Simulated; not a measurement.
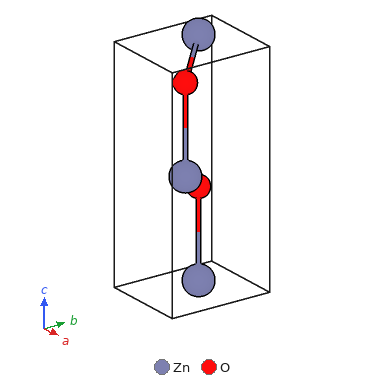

System: ZnO, space group P6_3mc (No. 186). The picture shows the cell.

Structure:
```
CELL_PARAMETERS angstrom
3.24940 0.00000 0.00000
-1.62470 2.81406 0.00000
0.00000 0.00000 5.20380
ATOMIC_POSITIONS crystal
Zn 0.33333 0.66667 0.00000
Zn 0.66667 0.33333 0.50000
O 0.33333 0.66667 0.38210
O 0.66667 0.33333 0.88210
```

Calculation: all atoms of one element of a crystal moved along a line, all else fixed, by plane-wave density functional theory with PAW datasets, free energies less that of the undisturbed cell, pressure positive in compression; scalar-relativistic. Level: r2SCAN, no spin polarisation.

wave cutoff 500 eV; k mesh 12×12×6; occupations Gaussian; smearing width 0.05 eV; k shift (0, 0, 0) (mesh steps); start as given; moved element O; direction (0.7071, −0.7071, 0) (Cartesian unit vector).

The points at displacement −0.075, −0.025, 0.05 and 0.1 follow from computed ones by symmetry.

Describe the result: the energy change, force along the direction (sum over moved atoms), pressure and gap on the k mesh against displacement. The displacement takes the values −0.1000, −0.0750, −0.0500, −0.0250, 0.0000, 0.0250, 0.0500, 0.0625, 0.0750, 0.0875, 0.1000 Å.

The energy rises on both sides of the starting structure, which is therefore the lowest of these points. The energy change is 0.0749 eV/cell at displacement −0.1000 Å and 0.0749 eV/cell at 0.1000 Å; the lowest computed point is at displacement 0.0000 Å (0.0000 eV/cell). The force along the direction (sum over moved atoms) falls from 1.52 eV/Å at displacement −0.1000 Å to −1.52 eV/Å at 0.1000 Å, and changes sign near 0.000 Å. The pressure goes from −0.238 GPa at displacement −0.1000 Å to −0.238 GPa at 0.1000 Å, not monotonically, with a low of −1.089 GPa at 0.0000 Å. The gap on the k mesh stays open and runs from 1.262 eV at displacement −0.1000 Å to 1.262 eV at 0.1000 Å, with its least value, 1.233 eV, at 0.0000 Å.

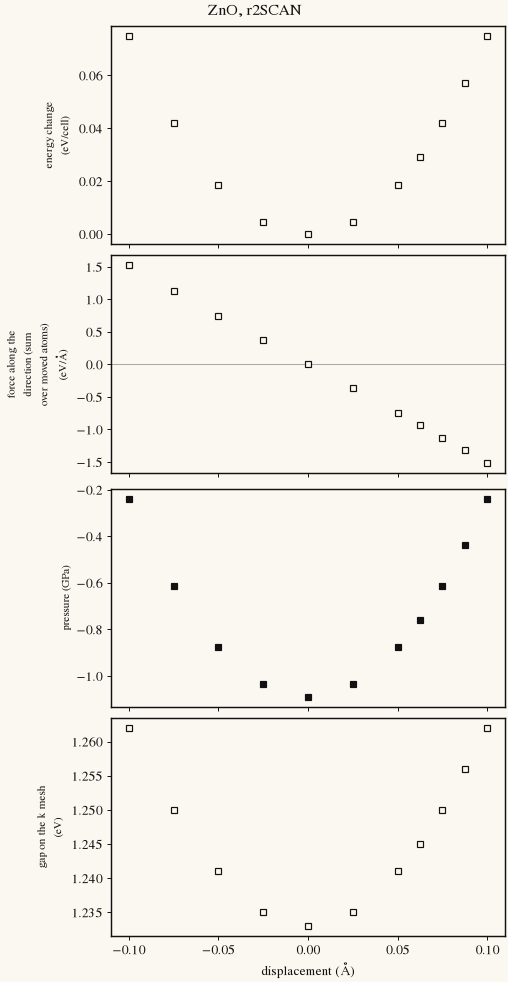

Keep in mind: reference crystal is not relaxed.

Time and hardware: 7 of the runs behind this (r2SCAN single point; inputs of 4 atoms) needed 11 s to 1.8 min of wall time each (median 85 s), on 1 to 2 threads of Arm Neoverse V1 or Arm Neoverse V2. Launch command of the longest: `dft run input.yaml --threads 1 --pin off --max-ram 2560MiB --backend cpu --events-out ev --progress --plain --runs-dir out`. The hosts were shared with other jobs. The program was a development build.
